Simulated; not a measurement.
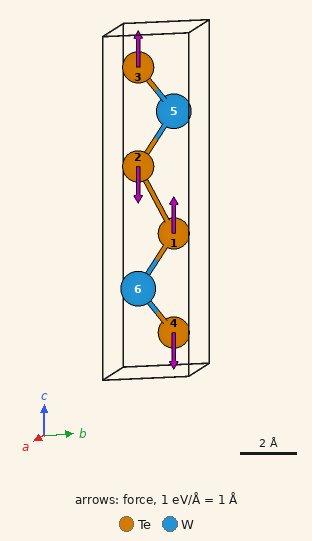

Starting geometry of a crystal of Te₂W (set up in P6_3/mmc) with the computed forces as purple arrows. The picture is a ball-and-stick view of the cell of the calculation, seen slightly off an axis.

Level of theory: DFT PBE+D3(BJ), scalar-relativistic, plane waves, PAW; settings changed.

The input:
```yaml
crystal:
  lattice:
    - [3.2344210493, 0.0, 0.0]
    - [-1.6172105246, 2.8010907952, 0.0]
    - [0.0, 0.0, 12.505959814]
  atoms:
    - { symbol: Te, position: [0.3333333333, 0.6666666667, 0.3942063763] }
    - { symbol: Te, position: [0.6666666667, 0.3333333333, 0.6057936237] }
    - { symbol: Te, position: [0.6666666667, 0.3333333333, 0.8942063763] }
    - { symbol: Te, position: [0.3333333333, 0.6666666667, 0.1057936237] }
    - { symbol: W, position: [0.3333333333, 0.6666666667, 0.75] }
    - { symbol: W, position: [0.6666666667, 0.3333333333, 0.25] }
basis:
  ecutwfc: 420
kpoints:
  mp_grid: { grid: [12, 12, 4] }
hamiltonian:
  xc: pbe
  dispersion: d3bj
scf:
  occupations: { method: fermi_dirac, width: 0.025 }
output:
  forces: true
  eigenvalues: true
  stress: true
relax:
  adjacent_minimum: "off"
  f_tol: 0.008
  max_steps: 50
  cell: { stress_tol: 0.08, p_target: 30.0 }
```

Launched with:
```bash
dft run input.yaml --threads 1 --pin off --max-ram 2560MiB --backend cpu --events-out ev --progress --plain --runs-dir out
```

Is this structure relaxed? If not, where do the atoms go?

It isn't relaxed: the largest force vector, on Te atoms, is 1.36 eV/Å. The atoms end up moving mostly along the starting forces (cosine between the two patterns 1.00). The largest moves relative to the cell, 0.058 Å, are those of Te1, Te2, Te3 and Te4. Te1 goes along +c. W stays in place. The volume changes by −1.2 %, with a = b 3.234 → 3.214 Å (−0.6 %), c 12.506 → 12.510 Å (0.0 %). Near-neighbour distances that change, for instance: Te1–Te2 3.239 → 3.139 Å, Te1–W6 2.596 → 2.628 Å, Te1–Te1 3.234 → 3.214 Å, W5–W5 3.234 → 3.214 Å. Among the angles between lasting bonds that change: Te2–W5–Te3 88.0° → 90.2°. The space group stays P6_3/mmc (No. 194). After 3 accepted moves (5 points after the start) the energy has risen by 17.7 meV per atom. With the target pressure of 30 GPa, the enthalpy E + pV changes by −25.6 meV per atom. The largest force component goes from 1.4 to 0.0064 eV/Å. Pressure: 32.59 GPa at the start and 29.97 GPa at the end. The line search rejected the trial step at point 1 of the run. At 1 point the geometry stayed and the basis and grid were re-selected for the new cell (energy shift of 0.1 meV per atom at most each time). The run took 79 s on 1 thread of Intel(R) Xeon(R) Platinum 8488C (Sapphire Rapids), on a shared host, peak memory 0.62 GiB.
